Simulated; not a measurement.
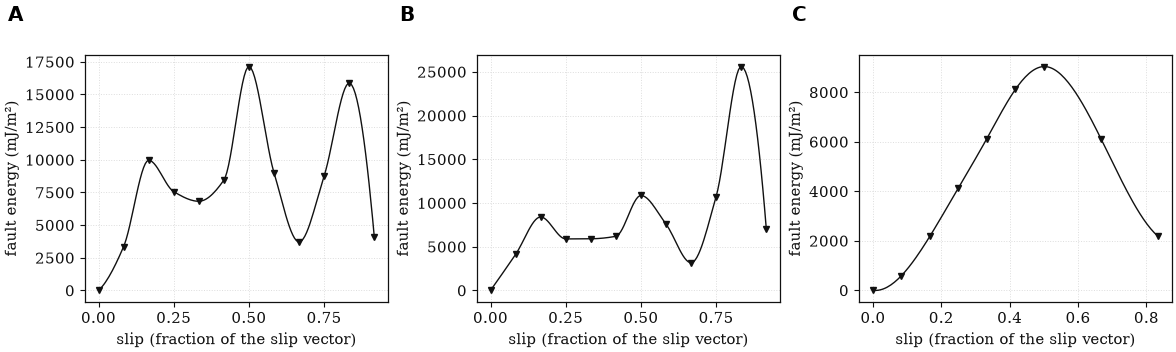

Each panel shows the fault energy against slip for one of these solids: Al₂O₃, R-3c (No. 167), 8.8 Å³/atom; BaTiO₃, Pm-3m (No. 221), 13.0 Å³/atom; LiNbO₃, R3c (No. 161), 10.9 Å³/atom.

Calculation: rigid slide of a crystal across a plane by tilting cell vector c, one fault a cell, unrelaxed, by plane-wave density functional theory with PAW datasets, free energies less that of the undisturbed cell; scalar-relativistic. Level: PBE, no spin polarisation.

**Which panel belongs to which solid?**

A is Al₂O₃ (fault energy from 0.0 mJ/m² to 17137.2 mJ/m²); B is LiNbO₃ (fault energy from 0.0 mJ/m² to 25601.5 mJ/m²); C is BaTiO₃ (fault energy from 0.0 mJ/m² to 9037.2 mJ/m²).

For Al₂O₃, limits of the calculation: atoms far too close at some points of the scan; odd k mesh can miss points on the zone edge.

For BaTiO₃, limits of the calculation: atoms far too close at some points of the scan; odd k mesh can miss points on the zone edge.

For LiNbO₃, limits of the calculation: atoms far too close at some points of the scan; odd k mesh can miss points on the zone edge.

Cost: 31 of the runs behind this (PBE single point; inputs of 15 to 20 atoms) took 8.3 to 91 s of wall time each (median 22 s), on 2 threads of various AMD EPYC, Arm Neoverse and Intel Xeon processors. The hosts were shared with other jobs. The program was a development build.
